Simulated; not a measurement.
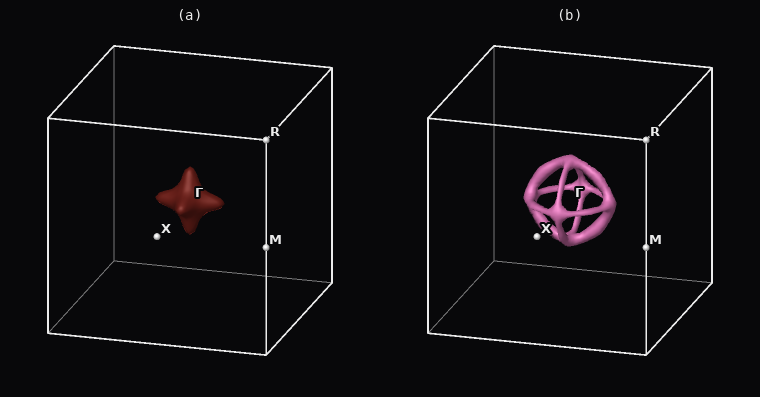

A computed Fermi surface in the first Brillouin zone. Each panel holds one band. The brighter face of a sheet looks towards empty states.

### Which lattice has this zone with these labels?

Simple cubic.

### What do the sheets look like?

Panel (a): one hole pocket centred at Γ (0.39 % of the zone).
Panel (b): one electron pocket in a ring or shell around Γ (0.40 % of the zone), only 30 meV deep.
The shape of the surface of panel (b) changes its kind within 0.04 eV of this level, so small parts may appear, vanish, join or separate.

The surface was computed for Yb$_{3}$PbO (space group Pm-3m, No. 221); other compounds with the same structure and electron count can look alike.

Level of theory: DFT PBE, scalar-relativistic, plane waves, PAW; levels and slopes on a dense k mesh at the converged density. Started with collinear moments, which vanished: the result is non-magnetic and both spins have the same bands. The levels come from a k mesh of 22×22×22 points. The geometry was not relaxed.

The f shell has no Hubbard term here, so f bands at the Fermi level, and with them the metal itself, can be an artefact. No Hubbard term was used, so a compound that is really a magnetic or Mott insulator can come out metallic. Semilocal functionals overstate band overlaps, so a small overlap like this can be a small gap in truth. Spin-orbit coupling is left out; with Yb and Pb it can split, shift or remove sheets. Band 47 ends within 0.03 eV of the Fermi level, so pockets and density of states there aren't settled. Necks and pockets thinner than about two mesh steps aren't resolved, so separate pockets may in truth be joined.

Timing: the run behind this (5 atoms in its input) took 2.4 min of wall time on 2 threads of Arm Neoverse V2, with a peak memory of 1.9 GiB. Command: `dft run input.yaml --threads 2 --pin off --max-ram 5120MiB --backend cpu --events-out ev --progress --plain --runs-dir out`. The host was shared with other jobs. The program was a development build.
